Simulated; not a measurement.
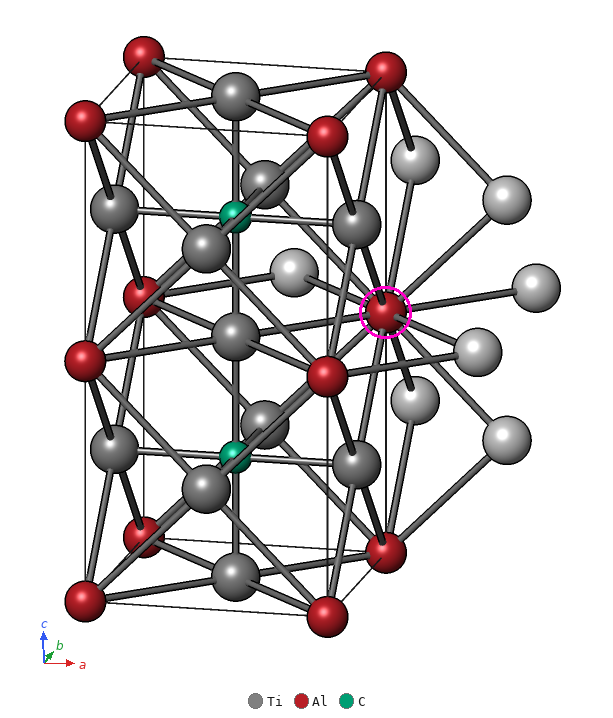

Crystal structure, ball-and-stick style, seen slightly off an axis. The edges of the unit cell are marked. The neighbours of the ringed atom that lie outside the box are added in fainter colours.

Cell constants: a = 4.181 Å, b = 4.180 Å, c = 8.362 Å, α = 90.02°, β = 89.98°, γ = 90.01°.

Question: What is the formula of the compound?

Answer: Ti3AlC. The cell holds 6 Ti, 2 Al, 2 C, counting shared atoms by their share.

Question: One atom is circled. What is it, and what surrounds it?

Answer: It is an aluminium atom, bonded to twelve Ti in a cuboctahedral arrangement at about 3.0 Å.

Question: Which atoms are bonded to C?

Answer: Six Ti in an octahedral arrangement at about 2.1 Å.

Question: How far does the bonding extend?

Answer: The bonds build a three-dimensional framework.

The structure was taken from a structure listed in the Materials Project. A relaxation with the program, DFT PBE, scalar-relativistic, plane waves, PAW gave the geometry drawn.

The PBE cell relaxation behind this (10 atoms in its input) needed 5.3 min of wall time on one thread of Arm Neoverse V2, with a peak memory of 0.67 GiB. The host was shared, so the time is rough. The program was a development build.
